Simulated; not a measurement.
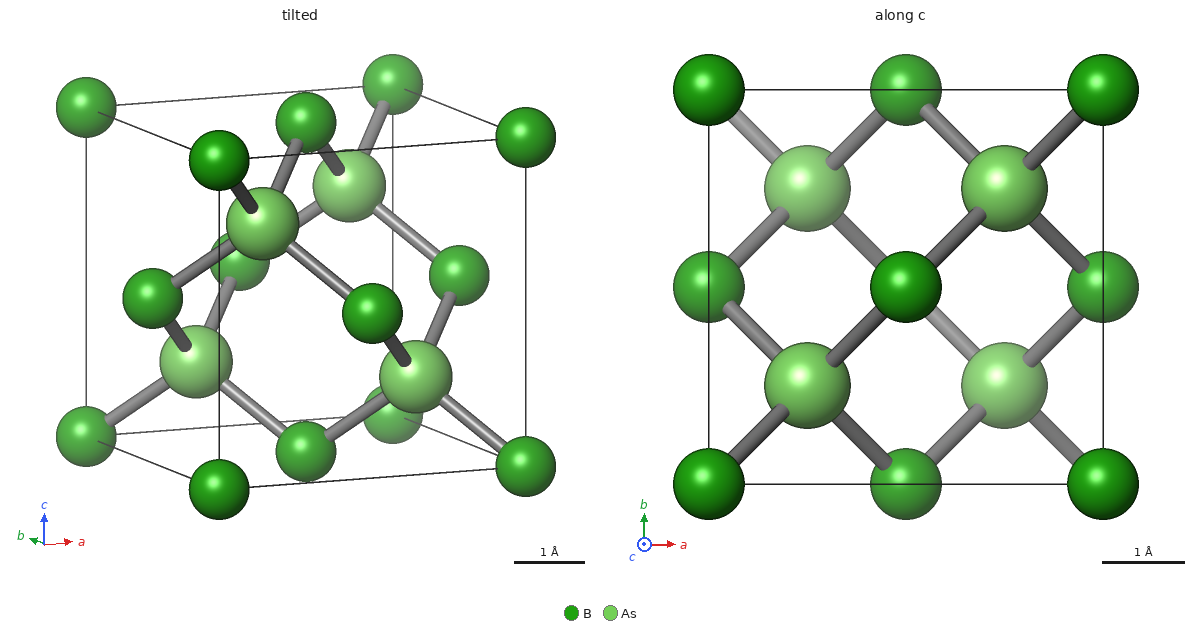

The crystal in a ball-and-stick representation, seen slightly off an axis and along the c axis. Thin lines show the conventional unit cell, with boundary atoms drawn in all their periodic places.

BAs, zinc blende (sphalerite type), space group F-43m (No. 216), a = 4.809 Å, b = 4.809 Å, c = 4.809 Å, α = 90.00°, β = 90.00°, γ = 90.00°. The initial geometry was a structure as deposited in the Crystallography Open Database. Earlier steps of the study may have refined or changed the cell and positions. An electronic-structure calculation with the program was run on it.

This one geometry was computed with an electronic-structure code (DFT, plane waves, PAW) at six levels of theory: PBE with spin-orbit coupling, LDA, PBE, PBE0, r2SCAN and HSE06.

Which level gives the highest pressure at this volume, and what does that say about its equilibrium volume?

Answer. Highest: PBE with spin-orbit coupling (0.0 GPa) and PBE (0.0 GPa), which points to the largest equilibrium volume. Lowest, with the smallest volume: LDA (-6.4 GPa). Levels within 0.5 GPa of each other can't be told apart.

How does the band gap change with the level of theory?

Answer. PBE with spin-orbit coupling: a gap of 1.14 eV, indirect; LDA: a gap of 1.15 eV, indirect; PBE: a gap of 1.20 eV, indirect; r2SCAN: a gap of 1.39 eV, indirect; HSE06: a gap of 1.86 eV, indirect; PBE0: a gap of 2.52 eV, indirect.

Collect the results in a table.

Answer.
| level | cutoff (eV) | k-mesh of the run's cell | gap (eV) | pressure (GPa) |
| --- | --- | --- | --- | --- |
| PBE with spin-orbit coupling | 420 | 10×10×10 | 1.14 | 0.0 |
| LDA | 420 | 10×10×10 | 1.15 | -6.4 |
| PBE | 420 | 10×10×10 | 1.20 | 0.0 |
| PBE0 | 420 | 8×8×8 | 2.52 | -3.4 |
| r2SCAN | 500 | 10×10×10 | 1.39 | -2.1 |
| HSE06 | 420 | 8×8×8 | 1.86 | -3.2 |

Gaps are taken on the k-mesh, the band path or extra points of each run.

Wall times with 2 atoms in the input: PBE single point, 15 s on one thread; PBE single point with spin-orbit coupling, 21 s on one thread; LDA single point, 40 s on one thread; r2SCAN single point, 48 s on one thread; HSE06 single point, 3.4 min on 2 threads; PBE0 single point, 3.4 min on 2 threads. They ran on various Intel Xeon processors. Launch command of the longest: `dft run input.yaml --threads 2 --pin off --max-ram 5120MiB --backend cpu --events-out ev --progress --plain --runs-dir out`. This isn't a like-for-like benchmark. The hosts were shared, and the program was a development build.
